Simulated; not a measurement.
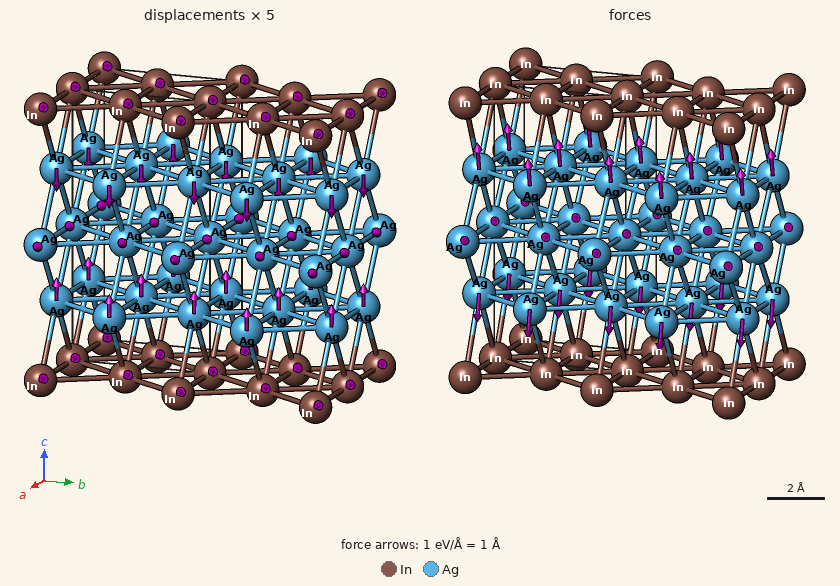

Left: a symmetric starting cell of InAg3, with purple arrows for the displacements applied to it (without the part that the change of the cell carries along). Right: the displaced structure with the computed forces. Besides, the cell is strained by +1.2 % along c, −4.2 % along b, −5.5 % along a (volume −8.4 %). Style: ball-and-stick. Shown: the conventional cell (2 times the calculation's cell), repeated 2 × 2 × 1 with one cell outlined, slightly off an axis. Lengths and directions refer to the drawn axes.

Level of theory: DFT PBE, scalar-relativistic, plane waves, PAW. (plane-wave cutoff 420 eV; k-point mesh 16 × 16 × 4; occupations gaussian; smearing width 0.1 eV; no spin polarisation)

> Describe the distortion and the response.

Atoms are displaced by up to 0.17 Å (root mean square over those that move 0.15 Å) relative to the cell: In 0.12 Å along −a. No relaxation follows. The starting cell wasn't computed here and needn't be at equilibrium, so the pressure needn't be due to the change alone. The pressure is 10.3 GPa (not all of it need come from the change, since the unchanged cell can be under pressure at this level too). The principal stresses (compression positive) are 13.0 GPa along a and 8.9 GPa across it. The largest forces, 1.1 eV/Å, act on 2 Ag atoms of the calculation's cell. The forces mostly point back along the displacements (cosine −0.90). Some distances before and after: Ag–Ag 2.854 → 2.622 to 2.757 Å, Ag–In 2.973 → 3.049 to 3.162 Å, Ag–Ag 3.104 → 2.934 Å, In–In 3.104 → 2.934 Å. The space group (tolerance 0.01 Å) goes from Cmmm (No. 65) to Amm2 (No. 38).

Run time: the PBE single point behind this (4 atoms in its input) took 1.8 min of wall time on one thread (processor not recorded). The command was `dft run input.yaml --threads 1 --pin off --max-ram 1331MiB --backend cpu --events-out ev --progress --plain --runs-dir out`. The program was a development build.
